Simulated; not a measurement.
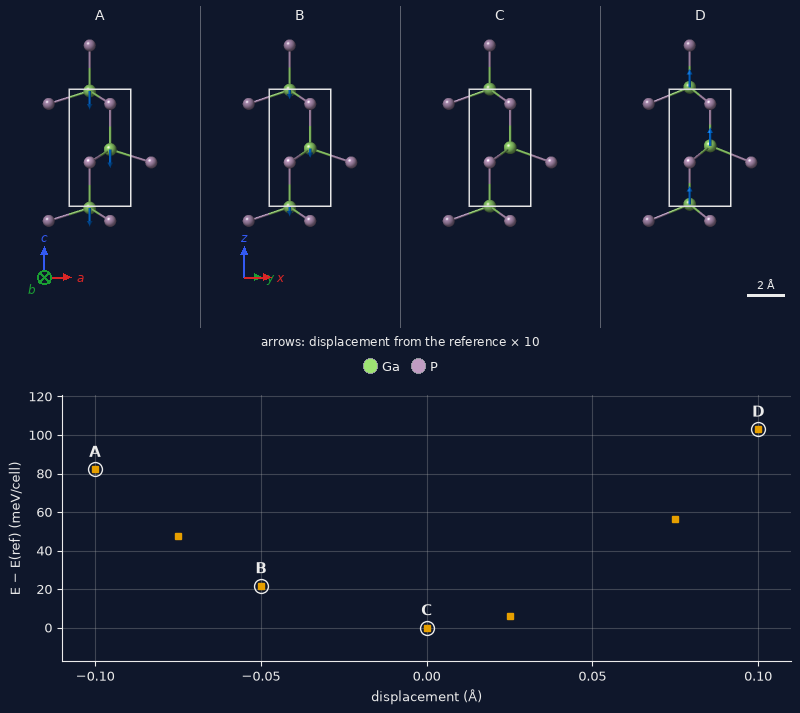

A crystal of GaP (P6_3mc): the whole Ga sublattice is shifted rigidly, along Cartesian [0 0 1], all else fixed. The lettered frames are marked on the plot. Style: ball-and-stick. Shown: the cell of the calculation, repeated 1 × 2 × 1 with one cell outlined, along the b axis. Blue arrows: displacements from the reference.

These are results of an electronic-structure code, DFT PBE, scalar-relativistic, plane waves, PAW, not measurements. Settings: plane-wave cutoff 420 eV; k-point mesh 9 × 9 × 4; occupations gaussian; smearing width 0.05 eV; no spin polarisation. Energies (free energies at the smearing named) are counted from the relaxed crystal.

Question: Describe the profile.

Answer: The lowest computed point lies at the displacement 0.00 Å (0.0 meV/cell). At the ends of the scan the energy is 82.2 meV/cell (−0.10 Å) and 103.1 meV/cell (0.10 Å). A fit over the points gives a curvature at zero of about 18 eV/Å² per cell. The well is lopsided: at ±0.100 Å the energy is 1.3 times higher on the positive side. At the highest point the shortest interatomic distance is 2.29 Å, against 2.38 Å in the reference. The distortion keeps the space group P6_3mc.

The computed points:

| displacement (Å) | E − E(ref) (meV/cell) |
| --- | --- |
| −0.100 | 82.2 |
| −0.075 | 47.6 |
| −0.050 | 21.8 |
| 0.000 | 0.0 |
| 0.025 | 5.9 |
| 0.075 | 56.4 |
| 0.100 | 103.1 |

Cost: 7 of the runs behind this (PBE single point; inputs of 4 atoms) needed 6.6 to 17 s of wall time each (median 7.3 s), on 1 to 2 threads of Intel Xeon at 2.5 GHz (Skylake/Cascade Lake), where recorded. Launch command of the longest: `dft run input.yaml --threads 2 --pin off --max-ram 5120MiB --backend cpu --events-out ev --progress --plain --runs-dir out`. Some hosts were shared, so the times are rough. The program was a development build.
